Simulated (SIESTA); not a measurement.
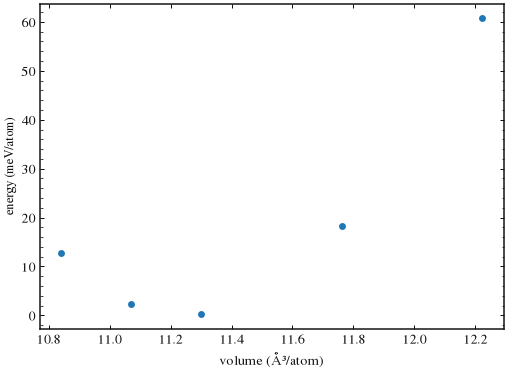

The figure shows the energy against volume for HfO₂, space group P2_1/c (No. 14).

Cell as given: a = 5.118 Å, b = 5.186 Å, c = 5.284 Å, α = 90.00°, β = 99.35°, γ = 90.00°; 12 atoms.

Computed with SIESTA 5.4.2: DFT in numerical atomic orbitals with pseudopotentials, no spin polarisation; energies at scaled volumes of the given cell, shape and fractions fixed, counted from the fit's minimum, third-order Birch-Murnaghan fit. Level: LDA.

k mesh 4×4×4; occupations Fermi–Dirac; smearing width 0.05 eV; potentials PseudoDojo 0.4 standard, converted to PSML, two zetas on semicore shells; program settings basis DZP, mesh cutoff 800 Ry.

The points at volume 11.53 Å³/atom and 11.99 Å³/atom are left out of the plot. What values does the calculation give there?

```tsv
volume (Å³/atom)	energy (meV/atom)
11.53	5.80
11.99	36.72
```

Limits of the calculation: mulliken charges mean little with such far-reaching orbitals; short basis over semicore shells; the atomic fractions, and in a volume scan the shape, are frozen while scaling, which makes layered, chain and framework solids too stiff.

Run time: the LDA equation of state behind this (12 atoms in its input) needed 20 min on one thread of Intel Xeon 6975P-C (Granite Rapids). The host was shared with other jobs, which can slow a run.
